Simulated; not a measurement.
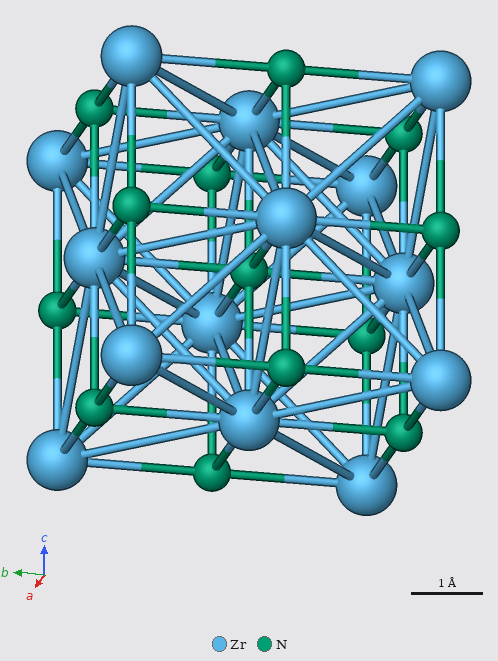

Lattice vibrations of crystalline ZrN, at the zone centre. The picture is a ball-and-stick view of the conventional cell (4 times the calculation's cell), seen from a free direction. Lengths and directions refer to the drawn axes.

Computed with DFT LDA, scalar-relativistic, plane waves, PAW. (plane-wave cutoff 420 eV; k-point mesh 16 × 16 × 16; occupations fermi dirac; smearing width 0.15 eV; no spin polarisation)

The frequencies depend somewhat on the k-mesh and the smearing.

Give the spectrum at this point.

The calculation's cell holds 2 atoms, so there are 3 optical modes, in 1 level. The optical modes span T₁u. No level is unstable.

```csv
level,symmetry,frequency (cm⁻¹),activity
1,T₁u,511,infrared-active
```

In this calculation the crystal has no gap, so free carriers would screen its infrared response.

The modes drawn as arrows (one member of each degenerate set):

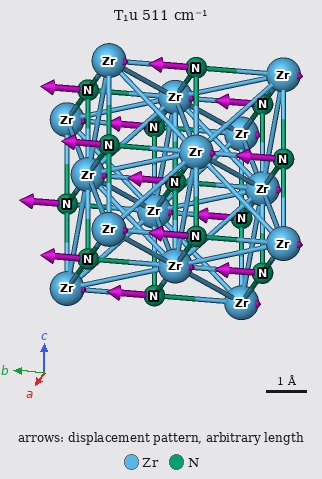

Time and hardware: the LDA phonon run behind this took 30 s of wall time on one thread of Intel Xeon Platinum 8259CL (Skylake/Cascade Lake), with a peak memory of 0.69 GiB. The host was shared with other jobs. The program was a development build.
